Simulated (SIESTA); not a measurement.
**TiO2: 7 runs along one coordinate**

System: TiO2 (R-3m, 3 atoms in the cell).
Method: Kohn-Sham DFT of a periodic cell, LDA, PseudoDojo 0.4 standard, converted to PSML, no spin polarisation (SIESTA 5.4.2).

The 7 runs differ only in the geometry, by an even scaling of the cell at fixed fractional positions. The structure derives from a Materials Project entry.

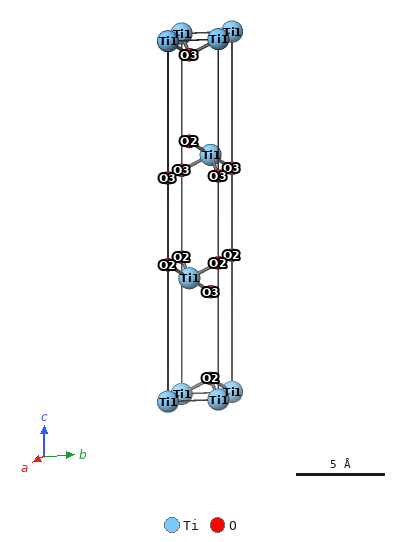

Figure 1. The structure of run 4 (ball-and-stick view of the cell 3 times as large as that of the calculation, set on its symmetry axes, seen slightly off an axis; atoms are numbered from 1 in the order of the input). An atom can appear more than once, as a periodic image.

### Input of run 4
```
SystemName                      TiO2
SystemLabel                     TiO2
NumberOfSpecies                 2
NumberOfAtoms                   3
%block ChemicalSpeciesLabel
  1  22 Ti
  2   8 O
%endblock ChemicalSpeciesLabel

LatticeConstant                 1.0 Ang
%block LatticeVectors
     1.4973312015     0.8644845722     6.9815443949
    -1.4973312015     0.8644845722     6.9815443949
     0.0000000000    -1.7289691445     6.9815443949
%endblock LatticeVectors
AtomicCoordinatesFormat         Fractional
%block AtomicCoordinatesAndAtomicSpecies
     0.0000000000     0.0000000000     0.0000000000  1  Ti
     0.3795330000     0.3795330000     0.3795330000  2  O
     0.6204670000     0.6204670000     0.6204670000  2  O
%endblock AtomicCoordinatesAndAtomicSpecies

%block kgrid.MonkhorstPack
   10   0   0  0.0
    0  10   0  0.0
    0   0  10  0.0
%endblock kgrid.MonkhorstPack
XC.Functional                   LDA
XC.Authors                      PW92
PAO.BasisSize                   DZP
PAO.EnergyShift                 0.003 Ry
Mesh.Cutoff                     800 Ry
OccupationFunction              FD
ElectronicTemperature           0.05 eV
MaxSCFIterations                120
SCF.MustConverge                false
SCF.Mixer.Method                Pulay
SCF.Mixer.Weight                0.25
SCF.Mixer.History               8
SCF.DM.Tolerance                5.0e-05
SCF.H.Tolerance                 1.0e-03 eV
WriteForces                     true
Charge.Mulliken                 end
BandLinesScale                  ReciprocalLatticeVectors
%block BandLines
    1    0.000000   0.000000   0.000000  \Gamma
   13    0.500000   0.000000   0.000000  L
    8    0.500000   0.176888  -0.176888  B1
    1    0.823112   0.500000   0.176888  B
   15    0.500000   0.500000   0.500000  Z
    5    0.000000   0.000000   0.000000  \Gamma
   15    0.338444   0.000000  -0.338444  X
    1    0.661556   0.338444   0.000000  Q
    7    0.500000   0.500000   0.000000  F
    2    0.661556   0.661556   0.176888  P1
   13    0.500000   0.500000   0.500000  Z
    1    0.500000   0.000000   0.000000  L
    3    0.823112   0.338444   0.338444  P
%endblock BandLines
%block PAO.Basis
  Ti 5
  n=3 0 2
    3.157 0.000
  n=4 0 2
    8.686 0.000
  n=3 1 2
    3.575 0.000
  n=4 1 1
    8.686
  n=3 2 2
    6.229 0.000
%endblock PAO.Basis
```

Command:
```bash
siesta < TiO2.fdf > TiO2.out 2>&1
```

Lattice vectors (Å) and fractional positions of run 4:
```
   1.497331    0.864485    6.981544
  -1.497331    0.864485    6.981544
   0.000000   -1.728969    6.981544
Ti  0.000000  0.000000  0.000000
O   0.379533  0.379533  0.379533
O   0.620467  0.620467  0.620467
```

Run 3 has the same physical settings and fractional positions; its lattice vectors (Å) are:
```
   1.487282    0.858682    6.934687
  -1.487282    0.858682    6.934687
   0.000000   -1.717365    6.934687
```

### Results, with one run withheld

| run | volume per atom (Å³) | free energy per atom, from the lowest run given (meV) | pressure (GPa) | gap on the mesh (eV) |
| --- | --- | --- | --- | --- |
| 1 | 16.990 | 4.60 | 3.65 | 2.71 |
| 2 | 17.351 | 0.00 | 0.48 | 2.65 |
| 3 | 17.713 | ? | ? | ? |
| 4 | 18.074 | 10.51 | −4.94 | 2.53 |
| 5 | 18.436 | 24.30 | −7.24 | 2.48 |
| 6 | 18.797 | 43.01 | −9.31 | 2.42 |
| 7 | 19.159 | 66.14 | −11.16 | 2.37 |

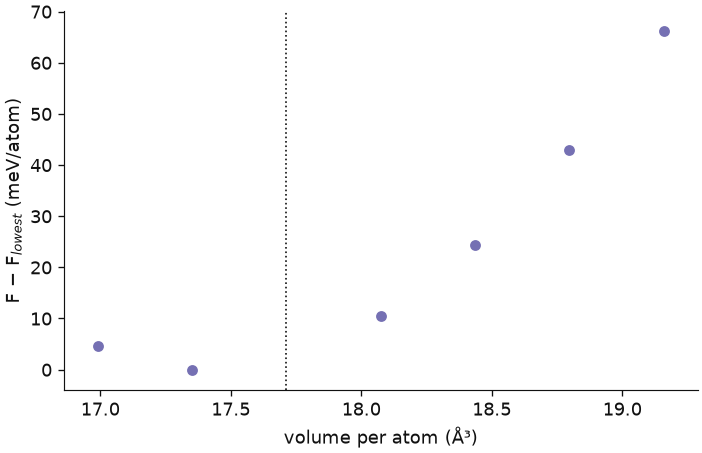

Figure 2. Free energy per atom of the runs given; the dotted line marks run 3.

What should run 3 give?

A cubic polynomial in V^(−2/3) (the Birch–Murnaghan form), fitted to the 6 runs given, misses them by at most 0.01 meV per atom. With x = V^(−2/3) − 0.14502 Å⁻², it reads F = 11.561 − 6036.4 x + 7.7938e+05 x² + 6.7825e+05 x³ (meV per atom). At run 3 it gives 2.20 meV per atom, and the run itself gives 2.20. The slope of the fit gives a pressure −dF/dV of −2.38 GPa there, and the run prints −2.37 GPa. The fit has its minimum at 17.409 Å³ per atom, where V d²F/dV² gives 143 GPa. Cell shape and fractional positions are held, so this is the stiffness under even scaling; the relaxed bulk modulus wasn't computed and can be far lower in a crystal of layers, chains or molecules like this one. The gap on the mesh goes, without turning, from 2.71 eV in run 1 to 2.37 eV in run 7; run 3 has 2.59 eV. These are gaps of this functional on this mesh, which can miss the band edges; they aren't the measured gap.

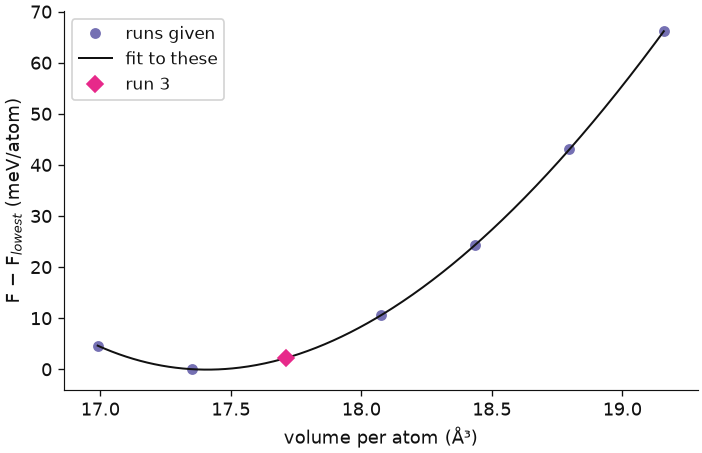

Figure 3. The fit and the withheld run.

### Some lines of the output (run 3)
```
[...]
outcell: Cell volume (Ang**3)        :     53.1378
stepf: Fermi-Dirac step function
siesta: Etot    =     -2505.784058
siesta: FreeEng =     -2505.784058
        iscf     Eharris(eV)        E_KS(eV)     FreeEng(eV)     dDmax    Ef(eV) dHmax(eV)
siesta: E_KS(eV) =            -2516.9194
siesta: E_KS - E_eggbox =     -2516.9194
siesta: Etot    =     -2516.919360
siesta: FreeEng =     -2516.919360
siesta:         Fermi =      -7.615752
siesta: Cell volume =         53.137847 Ang**3
    Orbital volume contribution        =           2.049994 eV
```

Notes: Points of doubt noted for this run: mulliken charges of long orbitals. With a small basis of atomic orbitals these values can differ much from converged plane-wave results.

Wall-clock times with 3 atoms in the input, where recorded: LDA band structure, 3.3 min; LDA single point (5 runs), 3.4 to 4 min each. They ran on one thread of Arm Neoverse V2. Each time covers all that its run computed. The hosts were shared with other jobs.
